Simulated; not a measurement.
# Ru: field-gradient calculation

Ru (P-1, 2 atoms in the cell), computed with DFT, PBE, PAW with the program's default frozen-core files, scalar-relativistic, no spin polarisation.

The structure derives from an entry of the Crystallography Open Database. It belongs to a series of runs on one base structure; here: equal xy, yz and zx shear strains of -1 %, PAW files.

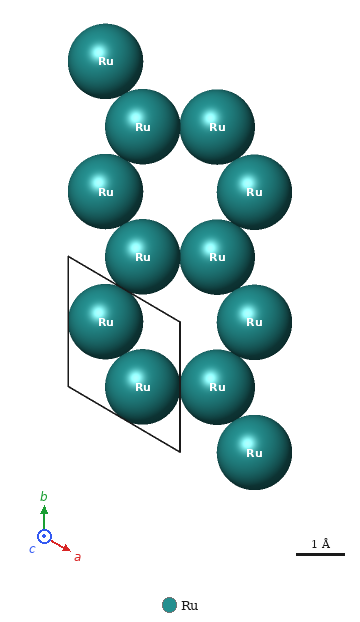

*The structure (spheres-only view of the cell of the calculation, repeated 2 × 3 × 1, along the c axis).*

## Key numbers

```tsv
quantity	value
outcome	converged
space group (tolerance 0.01 Å)	P-1 (2)
electrons treated	32
free energy	−11757.3636 eV
Fermi energy	23.516 eV
pressure	4.65 GPa
field gradient V_zz (10²¹ V/m²)	Ru −0.99, Ru −0.99
largest force (length of the vector)	0.049 eV/Å
hardware	1 thread of Intel Xeon (Sapphire Rapids), 64 GiB of memory available, shared host
wall time	17 s
peak memory	0.64 GiB
```

## Remarks

Warnings of the run: the field gradients leave out spin–orbit coupling.

## Input file
```yaml
crystal:
  lattice:
    - [2.7057993342, -0.0135289967, -0.0135289967]
    - [-1.3646161219, 2.3500554593, -0.0049519565]
    - [-0.0214095, -0.0214095, 4.2819]
  atoms:
    - { symbol: Ru, position: [0.3333333333, 0.6666666667, 0.25] }
    - { symbol: Ru, position: [0.6666666667, 0.3333333333, 0.75] }
kpoints:
  mp_grid: { grid: [14, 14, 8] }
scf:
  occupations: { method: fermi_dirac, width: 0.03 }
hamiltonian:
  xc: pbe
  pseudopotentials: { kind: paw }
output:
  forces: true
  stress: true
  eigenvalues: true
  efg: { contact_densities: true }
  write_density: true
  write_potential: true
  elf: true
  volumetric_format: npy
```

Launched with:
```bash
dft run input.yaml --threads 1 --pin off --max-ram 3072MiB --backend cpu --events-out ev --progress --plain --runs-dir out
```

## Log
```
Ru: output.efg is read without spin–orbit coupling, which moves field gradients at and beside such atoms by some per cent and up to a factor of two; PAW files take it under magnetization.noncollinear and magnetization.spin_orbit
Engine: dft, x86_64-unknown-linux-gnu
Pseudopotentials: kind: paw
Pseudopotential: Ru, paw, valence charge 16, recommended cutoff 420 eV (normal), Ru.paw
Functional definition: PBE
  parameter kappa = 0.804
  parameter beta = 0.06672455060314922
  exchange = pbe_x(kappa = kappa, mu = beta*pi^2/3)
  correlation = pbe_c(beta = beta)
Crystal: 2 atoms, lattice volume = 27.147 Å³
Basis set: ecut = 420 eV, 537 PW (Γ), exchange–correlation on 40×40×60 points (8 copies of the dense FFT grid, shifted against one another)
Bands: 20, of which v1, the nominal top of the filled ones, is band 16 counted from 1 (15 counted from 0)
Symmetry: 2 space group operations
Space group: P-1 (ITA 2), of the structure as read, at distance tolerance 3.0e-5 Å
k-points: 788 of 1568
Non-local potential: Ru, projectors of the file, l = 0: 3, l = 1: 2, l = 2: 2, l = 3: 1
PAW form: soft (Blöchl's): semilocal exchange-correlation on the pseudo side does not see the compensation charge
PAW one-centre angular grid: Ru, 590 points (default); XC on 64 Gauss nodes
Initial density: superposition of atomic densities (neutral atoms: chi_scale 0, normalization atom), corrected by the library's trained network
Initial wavefunctions: pseudopotential atomic-orbital guess
Functional: x = pbe(κ = 0.804, μ = 0.2195149727645171), c = pbe(β = 0.06672455060314922)
SCF iter   1: F=—  HF=-11757.360050 eV  |F-HF|=—  |Δ(HF+E_count)|=         —  Δρ=6.51e-3  dr2=2.35e-3  ethr=1.77e-3  ⟨swp⟩=5.2  Hψ=62341  notcnv=0
preconditioner: auto → none  [metal: Δε(μ)=0.003 eV  Ē_g=5.837 eV  σ=0.030 eV  W_gap=0.02  n_scr=8 (ndim 8)  ℏωp=28.5 eV  f_vac=0.000  D(μ)=2.31/eV (n_scr^D=22)  sad-step TF]
SCF iter   2: F=—  HF=-11757.362570 eV  |F-HF|=—  |Δ(HF+E_count)|=   2.52e-3  Δρ=3.84e-3  dr2=8.49e-4  ethr=7.35e-6  ⟨swp⟩=2.0  Hψ=34725  notcnv=0
SCF iter   3: F=—  HF=-11757.363651 eV  |F-HF|=—  |Δ(HF+E_count)|=   1.08e-3  Δρ=2.60e-4  dr2=3.55e-6  ethr=2.65e-6  ⟨swp⟩=2.0  Hψ=21553  notcnv=0
SCF iter   4: F=—  HF=-11757.363619 eV  |F-HF|=—  |Δ(HF+E_count)|=   3.24e-5  Δρ=1.06e-4  dr2=6.37e-7  ethr=1.11e-8  ⟨swp⟩=2.0  Hψ=28382  notcnv=0
SCF iter   5: F=—  HF=-11757.363620 eV  |F-HF|=—  |Δ(HF+E_count)|=   8.36e-7  Δρ=2.54e-5  dr2=1.43e-7  ethr=1.99e-9  ⟨swp⟩=2.0  Hψ=28324  notcnv=0
SCF iter   6: F=-11757.363619 eV  HF=-11757.363620 eV  |F-HF|=5.27e-8  |Δ(HF+E_count)|=   2.00e-8  Δρ=8.71e-6  dr2=5.96e-8  ethr=3.13e-10  ⟨swp⟩=8.4  Hψ=96220  notcnv=0
SCF 1 converged in 6 iterations: F = -11757.363619 eV  dr2 = 5.96e-8
  greatest PAW one-centre occupation: 0.998 electrons in one spin orbital (limit 2), on the Ru atom at site 1 (counted from 0), in its partial waves of l = 0
SCF converged after 6 iterations
Free energy (F): -11757.363619 eV
Harris-Foulkes:  -11757.363620 eV  (|F-HF|=5.27e-8)
Internal energy: -11757.356934 eV  (E = F + TS)
E sigma→0 (E₀):  -11757.360277 eV
Entropy (-TS):   -0.006686 eV (-3.343 meV/atom)
Fermi energy:    23.515693 eV
--- Per-component energies (eV) ---
  E_band       = -105.900436
  E_kinetic    = 1028.876624
  E_local      = -2515.074544  (includes V_loc(G=0)·N_el)
  E_nonlocal   = 685.899243
  E_hartree    = 808.259441
  E_xc         = -381.453888
  E_vxc        = -478.945134  (∫ρ·V_xc dr)
  E_paw        = -6921.370364  (= ΣΔE_a)
  E_vpaw       = -443.173537  (= ΣTr[D̂ρ^β])
  E_aug_tail   = -0.000391  (compensation charges beyond the density's cutoff)
  E_ewald      = -4462.493054
  E_smearing   = -0.006686  (= −TS)
  E_closure    = 0.000000  (closes the sum)
  Σ components = -11757.363619   (vs F -11757.363619, Δ=0.00e0)
--- Forces (eV/Å), atoms counted from 1 ---
  atom   1  Ru     0.04831843    -0.00160323     0.00475431
  atom   2  Ru    -0.04831843     0.00160323    -0.00475431
  max |Σ_I F_I| component: 0.00e0 eV/Å
--- Stress (GPa, compression-positive) ---
        5.199562       2.020219       1.993078
        2.020219       5.189268       1.994190
        1.993078       1.994190       3.571115
  P = ⅓ Tr σ = 4.6533 GPa (46.533 kbar)
--- PAW observables at the nuclei: V_zz in 10²¹ V/m², potentials from the cell's mean, atoms counted from 1 ---
  atom   1  Ru V_zz =    -0.986447   η = 0.0972   by run symmetry: allowed
            electrostatic potential = -6805.495424 V   contact ρ = 719498.585719 e/Å³
  atom   2  Ru V_zz =    -0.986447   η = 0.0972   by run symmetry: allowed
            electrostatic potential = -6805.495424 V   contact ρ = 719498.585719 e/Å³
--- Band table (eV; the first three rows and the last of 788) ---
  k-point 0: bands = ["-49.6070", "-49.4013", "-20.1003", "-19.1628", "-19.1530", "-18.9925", "-18.9854", "-18.9483", "15.5437", "17.3249", "20.8409", "21.0260", "21.0974", "21.5329", "21.6956", "22.1168", "22.1653", "24.6895", "24.7324", "24.8202"]
  k-point 1: bands = ["-49.5993", "-49.4092", "-20.0585", "-19.1564", "-19.1467", "-19.0032", "-18.9990", "-18.9829", "15.7185", "17.3826", "20.7463", "20.9003", "21.0347", "21.4317", "21.5940", "22.3478", "22.4028", "24.2460", "24.6986", "24.7424"]
  k-point 2: bands = ["-49.5773", "-49.4318", "-19.9387", "-19.1388", "-19.1300", "-19.1251", "-19.0175", "-19.0071", "16.2099", "17.5253", "20.6136", "20.7218", "20.8613", "21.1845", "21.3458", "22.8702", "22.9283", "22.9755", "24.6598", "24.7041"]
  k-point 787: bands = ["-49.4026", "-49.3997", "-19.9899", "-19.9871", "-19.2472", "-19.2379", "-19.2379", "-19.2343", "17.4704", "17.4704", "18.9794", "18.9941", "22.5071", "22.5202", "23.9508", "23.9654", "25.1896", "25.2034", "26.8678", "26.8978"]
```

## File rho_z.tsv
```
# z_ang	rho[e/angstrom^3]
# format = dft-planar-average/11
# lattice	2.705799334	-0.013528997	-0.013528997
# lattice	-1.364616122	2.350055459	-0.004951957
# lattice	-0.021409500	-0.021409500	4.281900000
# sites	2
# site	44	-0.013163345	1.556841599	1.062664030
# site	44	1.332937057	0.758275364	3.200755017
0.000000	3.685281e-1
0.142734	4.001449e-1
0.285467	5.218150e-1
0.428201	7.810610e-1
0.570934	1.174843e0
0.713668	1.617934e0
0.856401	1.982441e0
0.999135	2.178188e0
1.141869	2.178181e0
1.284602	1.982431e0
1.427336	1.617938e0
1.570069	1.174854e0
1.712803	7.810664e-1
1.855536	5.218093e-1
1.998270	4.001312e-1
2.141004	3.685118e-1
2.283737	4.001312e-1
2.426471	5.218093e-1
2.569204	7.810664e-1
2.711938	1.174854e0
2.854671	1.617938e0
2.997405	1.982431e0
3.140139	2.178181e0
3.282872	2.178188e0
3.425606	1.982441e0
3.568339	1.617934e0
3.711073	1.174843e0
3.853806	7.810610e-1
3.996540	5.218150e-1
4.139273	4.001449e-1
```

## File v_z.tsv
```
# z_ang	v_es[eV]	v_tot[eV]
# format = dft-planar-average/11
# xc	pbe
# density_cutoff_ev	1680
# datasets	Ru=:simpson_from_first_knot:soft
# lattice	2.705799334	-0.013528997	-0.013528997
# lattice	-1.364616122	2.350055459	-0.004951957
# lattice	-0.021409500	-0.021409500	4.281900000
# sites	2
# site	44	-0.013163345	1.556841599	1.062664030
# site	44	1.332937057	0.758275364	3.200755017
0.000000	2.160716e1	1.032174e1
0.142734	2.084349e1	9.330770e0
0.285467	1.816988e1	6.000101e0
0.428201	1.354326e1	3.770209e-1
0.570934	7.820354e0	-6.468943e0
0.713668	2.185313e0	-1.310753e1
0.856401	-2.282666e0	-1.829011e1
0.999135	-4.759246e0	-2.112235e1
1.141869	-4.759289e0	-2.112240e1
1.284602	-2.282771e0	-1.829027e1
1.427336	2.185177e0	-1.310778e1
1.570069	7.820176e0	-6.469318e0
1.712803	1.354300e1	3.765260e-1
1.855536	1.816952e1	5.999541e0
1.998270	2.084306e1	9.330277e0
2.141004	2.160670e1	1.032133e1
2.283737	2.084306e1	9.330277e0
2.426471	1.816952e1	5.999541e0
2.569204	1.354300e1	3.765260e-1
2.711938	7.820176e0	-6.469318e0
2.854671	2.185177e0	-1.310778e1
2.997405	-2.282771e0	-1.829027e1
3.140139	-4.759289e0	-2.112240e1
3.282872	-4.759246e0	-2.112235e1
3.425606	-2.282666e0	-1.829011e1
3.568339	2.185313e0	-1.310753e1
3.711073	7.820354e0	-6.468943e0
3.853806	1.354326e1	3.770209e-1
3.996540	1.816988e1	6.000101e0
4.139273	2.084349e1	9.330770e0
```

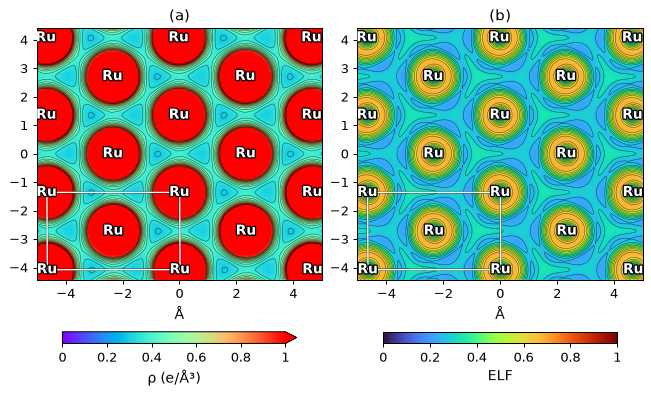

*(a) valence electron density; (b) electron localisation function on the (001) plane of the conventional cell.*

Ru–Ru (2.72 Å): the density is about 0.38 e/Å³ at the midpoint; the ELF is about 0.30 at the midpoint (no shared electron pair). Away from the nuclei the density in this plane falls to 0.3 e/Å³ at its lowest. The strong features right at Ru lie inside the PAW spheres (semicore, d or f shells) and say nothing about bonding. Core electrons are frozen (PAW), so the fields are smoothed inside the atomic spheres.
